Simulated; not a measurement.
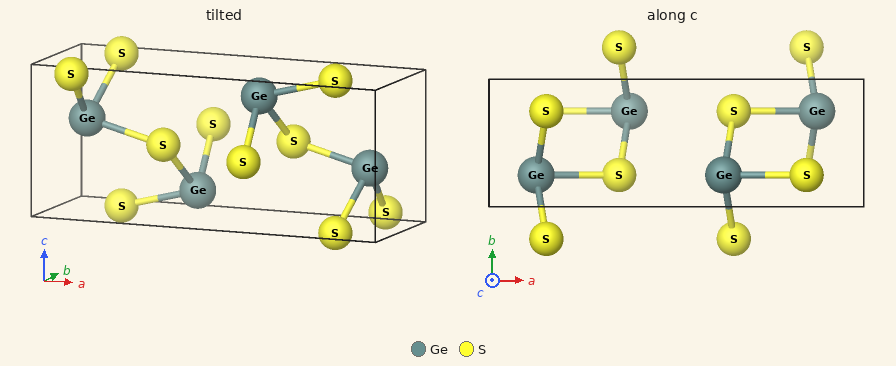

This ball-and-stick model is shown slightly off an axis and along the c axis. Atoms at the boundary of the conventional unit cell (the box) are drawn once for each face, edge or corner they touch. Some neighbours outside the box are added. Cell: a = 10.77 Å, b = 3.67 Å, c = 4.45 Å, α = 90.00°, β = 90.00°, γ = 90.00°.

It derives from a structure as deposited in the Crystallography Open Database. Earlier steps of the study may have refined or changed the cell and positions. It was run through an electronic-structure code as a DFT input.

**Describe the arrangement of the atoms.**

It has the composition GeS. Its lattice is primitive orthorhombic, its space group Pnma (No. 62). In the cell are 4 Ge, 4 S, which makes 4 formula units. Each Ge atom is coordinated by three S in a trigonal pyramidal arrangement at about 2.5 Å. The neighbours of S are three Ge in a trigonal pyramidal arrangement at about 2.5 Å. The contacts within bonding distance build GeS layers parallel to (100).

All computed values are from DFT PBE, scalar-relativistic, plane waves, PAW. Settings: E_cut = 420 eV, 4×8×6 k-points, Gaussian smearing of 0.02 eV, no spin polarisation.

**What does the calculation say: metal or gapped?**

A semiconductor at this level, with a gap of 1.24 eV, direct.

**How charged are the atoms, by the Bader scheme?**

Ge +0.82 e; S -0.82 e.

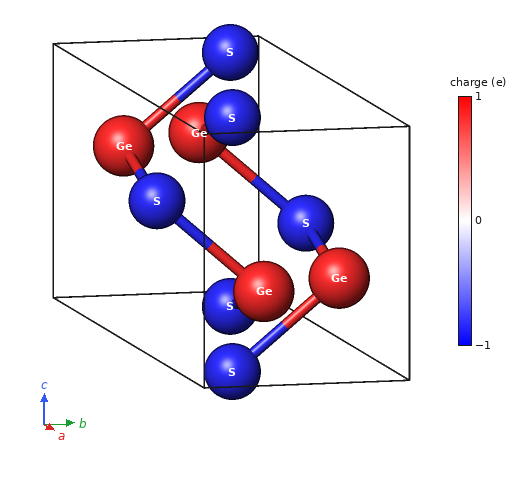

The atoms coloured by those charges. The run's cell of 8 atoms is drawn.

**Are forces and stress small enough to call this relaxed?**

Yes. All forces vanish to within 0.01 eV/Å. The pressure is 0.0 GPa, close to zero.

The PBE single point behind this (8 atoms in its input) took 77 s of wall time on one thread of AMD EPYC 9R45 (Zen 5), with a peak memory of 1.2 GiB. Command: `dft run input.yaml --threads 1 --pin off --max-ram 2560MiB --backend cpu --events-out ev --progress --plain --runs-dir out`. The host was shared with other jobs. The program was a development build.
